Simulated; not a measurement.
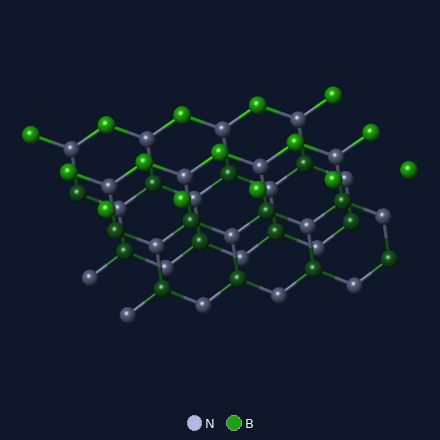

The system is CO on a BN(101) slab cut from the R3m phase, its upper half relaxed before the scan (12 atoms of substrate and one adsorbate in a 2 × 1 cell); the picture shows it without the atoms that are moved over the map. CO (O end down) is moved over the surface cell at a fixed height above a rigid substrate; the origin of the map has the adsorbate above B11; the height is held at 2.90 Å. Places are given modulo a cell vector. The map is drawn in real space over the plane of the surface. The grid has 4 × 4 points. Places are given in fractions of the 1 × 1 surface cell. Energies are in meV, from the lowest grid point. At a fixed height the lowest place need not be the adsorption site. The calculation used DFT PBE+D3(BJ), scalar-relativistic, plane waves, PAW. Settings: cutoff 420 eV, k-mesh 6×8×1, gaussian smearing 0.05 eV, no spin polarisation.

Range: position of O13 along the first surface vector from 0.00 to 0.75; position of O13 along the second surface vector from 0.00 to 0.75.

### What will the energy surface look like?

The lowest grid point is at (3/4, 2/4) of the cell vectors. The highest grid point, the top site over a surface B atom, (0/4, 0/4) of the cell vectors, lies 56.8 meV above the lowest.

```tsv
second ↓, first →	0/4	1/4	2/4	3/4
3/4	22.3	14.9	14.8	22.1
2/4	0.8	1.4	0.5	0.0
1/4	31.0	30.8	20.9	21.0
0/4	56.8	45.1	33.7	45.1
```

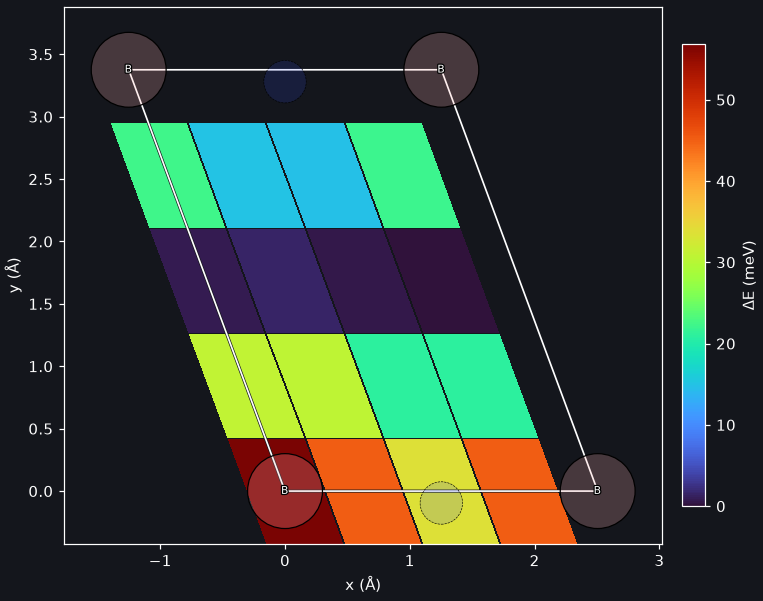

In the figure: one coloured cell a grid point, labelled circles for the atoms of the top layer and small ones for the second layer, the outline of one cell of the plane.

Time for the 16 points that were run: 37 min on 1 thread of Intel(R) Xeon(R) Platinum 8259CL CPU @ 2.50GHz (Skylake/Cascade Lake), with other jobs on the host.

PAW datasets: the set soft_1.
